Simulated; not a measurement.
System: HBr, space group Cmc2_1 (No. 36), 4 atoms in the primitive cell, relaxed with r2SCAN+rVV10; a = 4.02 Å, b = 4.02 Å, c = 5.38 Å, α = 90.00°, β = 90.00°, γ = 81.06°. Starting point: r2SCAN, built-in PAW set, no spin polarisation, no spin-orbit coupling, 4×4×2 k mesh, 500 eV cutoff, fixed occupations. Many-body step: G0W0 with empty bands 139, screening cutoff 80 eV and frequency treatment contour deformation.

In r2SCAN the smallest gap over these k points is 5.24 eV, with direct gaps of 5.24 eV at Γ, 5.95 eV at Y and 6.36 eV at R.

> What does G0W0 give?

Over the k points that were corrected, the smallest gap goes from 5.24 eV in r2SCAN (direct at Γ) to 7.37 eV in G0W0 (direct at Γ), a change of +2.13 eV (+41 %). Counted from the valence top, the lowest empty level moves by +2.13 eV at Γ, +2.61 eV at Y and +2.55 eV at R; over the 9 points that were corrected the shifts run from +2.13 to +2.82 eV: a spread of 0.69 eV on a mean of 2.58 eV, so one scissor shift doesn't describe this level. The top filled level also moves against the valence top, by −0.12 eV at Y. The quasiparticle weight (renormalisation factor) lies between 0.81 and 0.85 for the top filled and first empty levels.

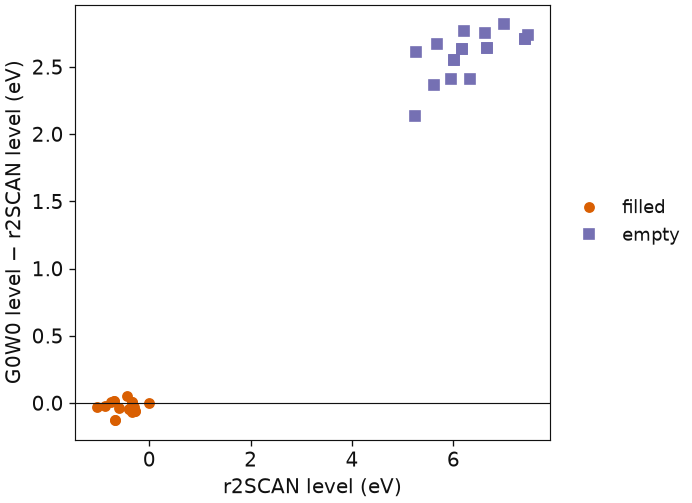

Change of each level from r2SCAN to G0W0 against its r2SCAN energy, both sets counted from their own valence top.

| k point | r2SCAN direct gap (eV) | G0W0 direct gap (eV) |
| --- | --- | --- |
| Γ | 5.24 | 7.37 |
| Y | 5.95 | 8.69 |
| R | 6.36 | 8.90 |

The k mesh is coarse (spacing up to 0.58 Å⁻¹), so the values aren't converged. Spin-orbit coupling is left out, which matters for Br. The PAW data sets were made with another functional. Bands, cutoffs and mesh are finite, so these values aren't at the basis limit.

The run behind this (4 atoms in its input) took 35 s on 2 threads of Arm Neoverse V1, with a peak memory of 0.59 GiB. Command: `dft run input.yaml --threads 2 --pin off --max-ram 3686MiB --backend cpu --events-out ev --progress --plain --runs-dir out`. The host was shared with other jobs. The program was a development build.
